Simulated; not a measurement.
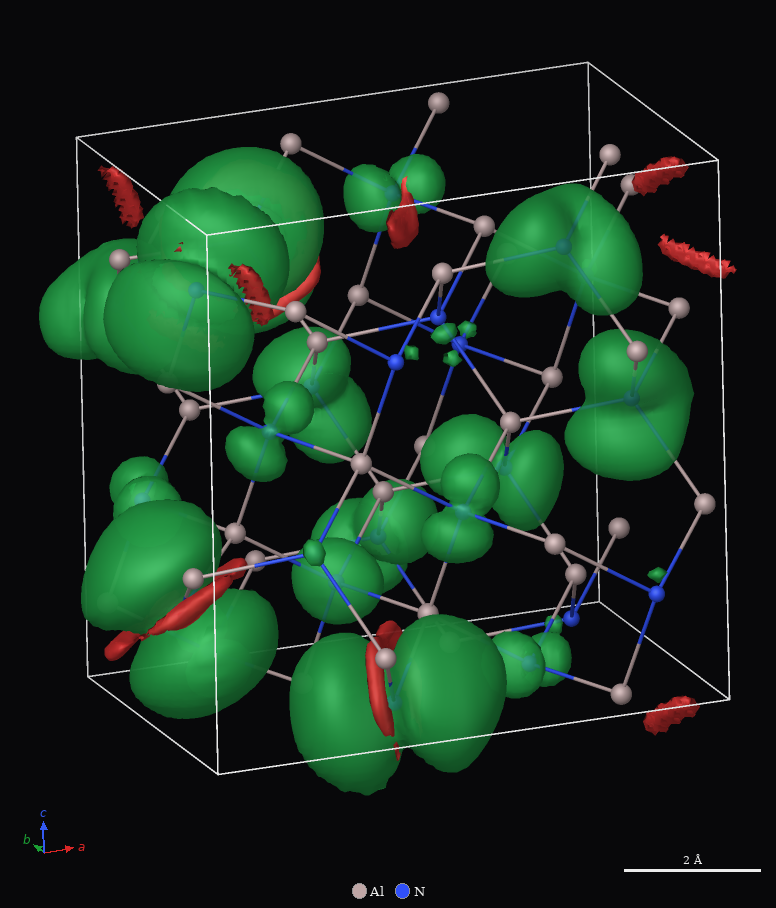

Figure. Al$_{23}$N$_{24}$ (cell with a defect). Isosurfaces of the spin density at +0.005 (green) and −0.005 e/Å³ (red), seen slightly off an axis. Sticks mark near contacts.

Spin-polarised.

These are results of DFT PBE, scalar-relativistic, plane waves, PAW, not measurements.

In a PAW calculation such maps are meaningful between the atoms, not at the nuclei.

```
Al N
1.0
     6.26042    0.00000   -5.01804
    -3.13021   -5.42168   -5.01804
    -3.13021    5.42168   -5.01804
Al N
23 24
Direct
  0.33577 0.49792 0.66444
  0.00062 0.16276 0.33318
  0.83110 0.50244 0.16458
  0.49984 0.16729 0.82943
  0.66810 0.33442 0.49939
  0.33125 0.99777 0.16910
  0.99609 0.66651 0.83396
  0.16775 0.83272 0.50144
  0.66606 0.83477 0.00108
  0.83489 0.00155 0.66822
  0.50025 0.66692 0.33358
  0.83139 0.16841 0.00310
  0.00174 0.33643 0.66472
  0.66637 0.00082 0.33464
  0.49970 0.33529 0.16778
  0.16976 0.99806 0.83507
  0.33358 0.16657 0.49978
  0.99990 0.83311 0.16691
  0.66645 0.50025 0.83323
  0.83415 0.66797 0.49970
  0.33445 0.66637 0.00195
  0.50130 0.83303 0.66748
  0.16862 0.50112 0.33304
  0.02584 0.19251 0.85917
  0.20827 0.37291 0.53905
  0.87218 0.03858 0.20663
  0.70572 0.37493 0.03958
  0.37330 0.03885 0.70525
  0.54017 0.20729 0.37407
  0.20625 0.87239 0.04160
  0.87192 0.53997 0.70552
  0.04063 0.70740 0.37350
  0.54074 0.70684 0.87396
  0.70727 0.87394 0.54060
  0.37323 0.53990 0.20656
  0.02570 0.37684 0.22767
  0.21017 0.56100 0.85903
  0.87318 0.20656 0.53889
  0.70590 0.54126 0.37309
  0.39433 0.19237 0.04350
  0.54095 0.37306 0.70535
  0.20640 0.03868 0.37428
  0.87202 0.70761 0.03973
  0.03990 0.87222 0.70651
  0.53975 0.87257 0.20792
  0.70556 0.03984 0.87323
  0.37459 0.70642 0.53923
```

Describe the spin distribution.

Answer. The largest spin moments sit on N: +0.4 μB (×4) in one cell of 47 atoms, with smaller moments on other sites: N (up to +0.07 μB): parallel main moments (a ferromagnetic arrangement) in this solution. The cell of the calculation (47 atoms) carries 3.0 μB of net spin moment.

Time and hardware: a run of the PBE relaxation behind this (47 atoms in its input) needed 77 s on 4 threads of Arm Neoverse V2, with a peak memory of 1.6 GiB. Command: `dft run input.yaml --threads 4 --pin off --max-ram 6144MiB --backend cpu --events-out ev --progress --plain --runs-dir out`. The host was shared, and the program was a development build.
